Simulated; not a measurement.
System: AlAu2.

Input

```
crystal:
  lattice:
    - [-1.693510609, 1.693510609, 4.4569644475]
    - [1.693510609, -1.693510609, 4.4569644475]
    - [1.693510609, 1.693510609, -4.4569644475]
  atoms:
    - { symbol: Au, position: [0.3437272, 0.3437272, 0.0] }
    - { symbol: Au, position: [0.6562728, 0.6562728, 0.0] }
    - { symbol: Al, position: [0.0, 0.0, 0.0] }
hamiltonian:
  xc: r2scan
  pseudopotentials: { kind: paw }
kpoints:
  mp_grid: { grid: [11, 11, 11] }
scf:
  occupations: { method: fermi_dirac, width: 0.05 }
output:
  forces: true
  stress: true
  eigenvalues: true
  write_density: true
  write_potential: true
  elf: true
  volumetric_format: npy
```

Run with:

```sh
dft run input.yaml --threads 2 --pin off --max-ram 5632MiB --backend cpu --events-out ev --progress --plain --runs-dir out
```

Below, planes, directions and counts refer to the conventional cell (a = 3.39 Å, b = 3.39 Å, c = 8.91 Å, α = 90.00°, β = 90.00°, γ = 90.00°).

Space group I4/mmm; a cell that goes back to a database of computed crystals (as listed there, or changed since), not necessarily the ambient phase; computed pressure about −5 GPa in this cell.

All numbers below come from Kohn-Sham DFT of a periodic cell, r2SCAN, built-in PAW.

**What will maps of the valence pseudo-density and electron localisation function show?**

Al–Au (2.77 Å): ρ at the midpoint is about 0.3 e/Å³; the ELF is about 0.45 at the midpoint.
Au–Au (2.79 Å): ρ at the midpoint is about 0.35 e/Å³; the ELF is about 0.25 at the midpoint (no shared electron pair shows on this line).
Au–Au (2.92 Å): the density is about 0.27 e/Å³ at the midpoint; the ELF is about 0.20 at the midpoint (no localised pair shows between them).
Al–Au (3.06 Å): ρ at the midpoint is about 0.19 e/Å³, with its minimum of 0.17 e/Å³ about 1.3 Å from Al; the ELF is about 0.35 at the midpoint (no localised pair shows between them).

**Metal or insulator at this level of theory?**

It is gapless in this calculation (a metal or semimetal).

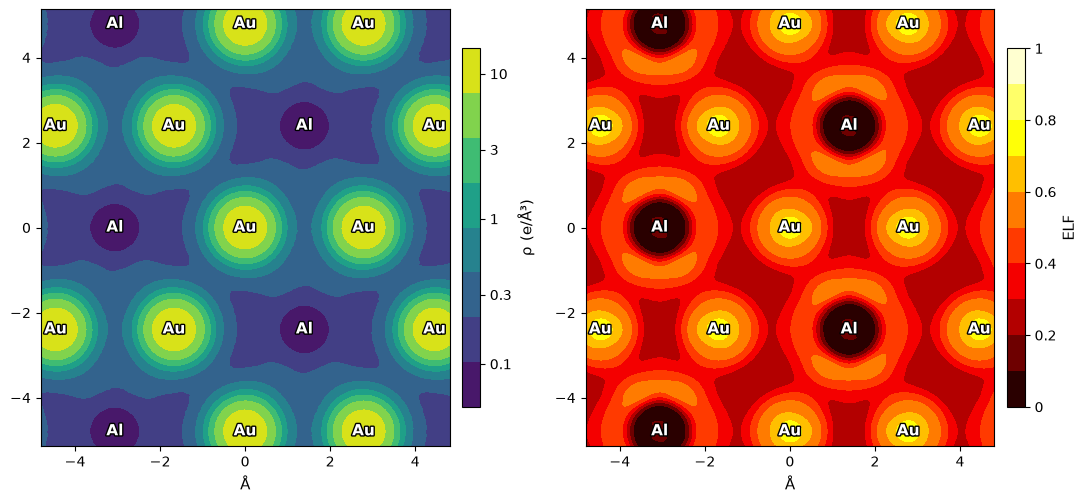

Computed valence pseudo-density and electron localisation function on the (11̄0) plane of the conventional cell, in this order. 

In a PAW calculation such maps are meaningful between the atoms, not at the nuclei.

A run of the r2SCAN single point behind this (3 atoms in its input) took 15 s of wall time on 2 threads of Arm Neoverse V2, with a peak memory of 0.71 GiB. The host was shared, and the program was a development build.
